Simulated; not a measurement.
System: Sr₂CuO₃ (space group Immm).

Calculation: plane-wave DFT, no spin polarisation; energies at scaled volumes of the given cell, shape and fractions fixed, counted from the fit's minimum, third-order Birch-Murnaghan fit. All runs: no spin polarisation.

k mesh 10×10×10; occupations Fermi–Dirac; smearing width 0.05 eV; potentials built-in PAW; wave cutoff 420 eV; density cutoff 1680 eV.

Predict the pressure against volume, with one curve for each functional. The cases: LDA; PBEsol + D4.

The fitted equilibrium volumes, smallest first, are LDA 13.641, PBEsol + D4 13.981 Å³/atom. The fitted bulk moduli, smallest first, are PBEsol + D4 118.9, LDA 129.1 GPa. For LDA, the pressure falls from 0.87 GPa at volume 13.55 Å³/atom to −11.31 GPa at 15.28 Å³/atom, and changes sign near 13.64 Å³/atom. For PBEsol + D4, the pressure falls from 3.99 GPa at volume 13.55 Å³/atom to −8.63 GPa at 15.28 Å³/atom, and changes sign near 13.98 Å³/atom.

LDA:
```
volume (Å³/atom)  pressure (GPa)
           13.55            0.87
           13.84           -1.80
           14.13           -4.17
           14.41           -6.28
           14.70           -8.16
           14.99           -9.83
           15.28          -11.31
```

PBEsol + D4:
```
volume (Å³/atom)  pressure (GPa)
           13.55            3.99
           13.84            1.25
           14.13           -1.21
           14.41           -3.39
           14.70           -5.34
           14.99           -7.08
           15.28           -8.63
```

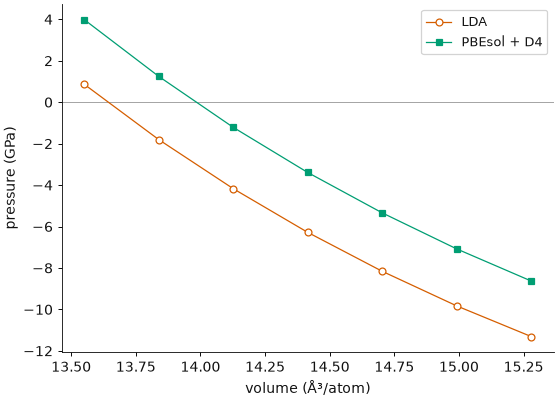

Caveats: the atomic fractions, and in a volume scan the shape, are frozen while scaling, which makes layered, chain and framework solids too stiff.

Wall-clock times with 6 atoms in the input: LDA single point (7 runs), 14 to 26 s each; PBEsol+D4 single point (7 runs), 14 to 17 s each; PBEsol+D4 equation of state, 1.9 min; LDA equation of state, 2 min. They ran on 2 threads of Arm Neoverse V1. The times give a sense of scale, and aren't a controlled comparison. The hosts were shared with other jobs. The program was a development build.
